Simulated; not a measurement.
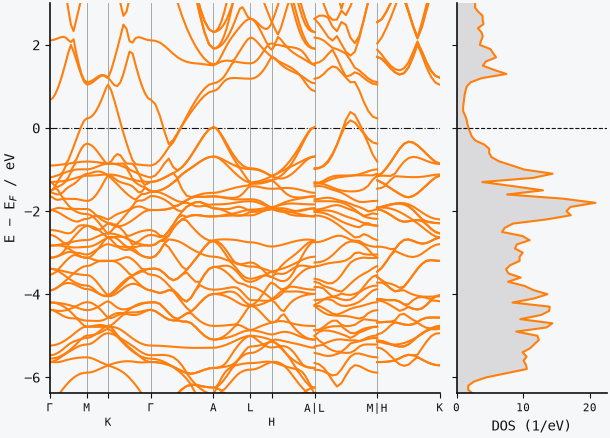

Band structure and density of states. Energies are counted from the Fermi level.

> Which of these calculations gave it?
A. Ti$_{2}$Co, space group Fd-3m (No. 227), 6 atoms in the cell; PBEsol
B. GePt$_{2}$, space group P-62m (No. 189), 9 atoms in the cell; PBEsol
C. Cu$_{3}$Sn, space group Pmmn (No. 59), 8 atoms in the cell; r2SCAN

B. A metal: 4 bands cross the Fermi level along this path. At H the nearest levels lie 1.15 eV below and 1.71 eV above the Fermi level. A hexagonal (primitive) lattice: the path Γ–M–K–Γ–A–L–H–A|L–M|H–K runs through the special points of its Brillouin zone.

Computed with an electronic-structure code: DFT PBEsol, scalar-relativistic, plane waves, PAW, no spin polarisation, 6×6×10 k mesh, 420 eV cutoff.

Spin-orbit coupling is left out, which matters for Pt.

Cost: 3 timed runs behind this (inputs of 6 to 9 atoms) took 63 s to 6.6 min of wall time each, on 1 to 2 threads of Arm Neoverse V1 or Intel Xeon 6975P-C (Granite Rapids). The hosts were shared, so the times are rough. The program was a development build.
